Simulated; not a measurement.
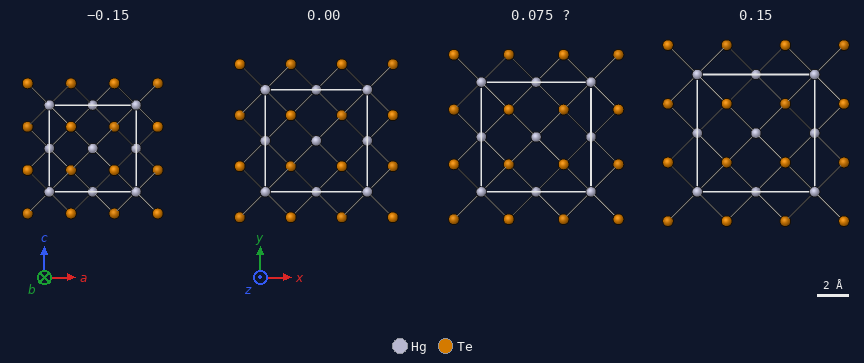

Solid HgTe (F-43m): the cell is strained equally along x and y, with the atoms kept at their fractional coordinates. x, y and z are the Cartesian axes of the input. Style: ball-and-stick. Shown: the conventional cell (4 times the calculation's cell), along the b axis. Lengths and directions refer to the drawn axes.

Method: DFT PBE, scalar-relativistic, plane waves, PAW. (plane-wave cutoff 420 eV; k-point mesh 16 × 16 × 16; occupations gaussian; smearing width 0.15 eV; no spin polarisation). Energies (free energies at the smearing named) are counted from the relaxed crystal.

```
 strain  E − E(ref) (meV/atom)
−0.1500                    585
−0.1125                    295
−0.0750                    118
 0.0000                      0
 0.0375                     21
 0.0750                      ?
 0.1125                    157
 0.1500                    254
```

**Fill in the missing row.**

A straight line between the two neighbours gives 89 meV/atom. A cubic through the four nearest rows (0.0000, 0.0375, 0.1125, 0.1500) gives, with Lagrange weights, (−0.1667)(0) + (0.6667)(21) + (0.6667)(157) + (−0.1667)(254) = 76 meV/atom. The calculation gives 77 meV/atom, so the cubic is 1 meV/atom too low and the straight line 12 meV/atom too high, as the curve bends upwards here.

The whole profile:

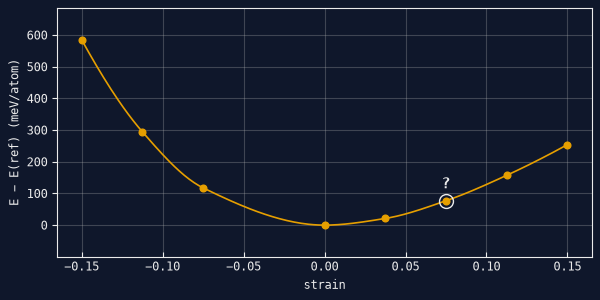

Run times: 8 of the runs behind this (PBE single point; inputs of 2 atoms) took 23 to 63 s of wall time each (median 38 s), on one thread of Arm Neoverse V2. Launch command: `dft run input.yaml --threads 1 --pin off --max-ram 2560MiB --backend cpu --events-out ev --progress --plain --runs-dir out`. The hosts were shared with other jobs. The program was a development build.
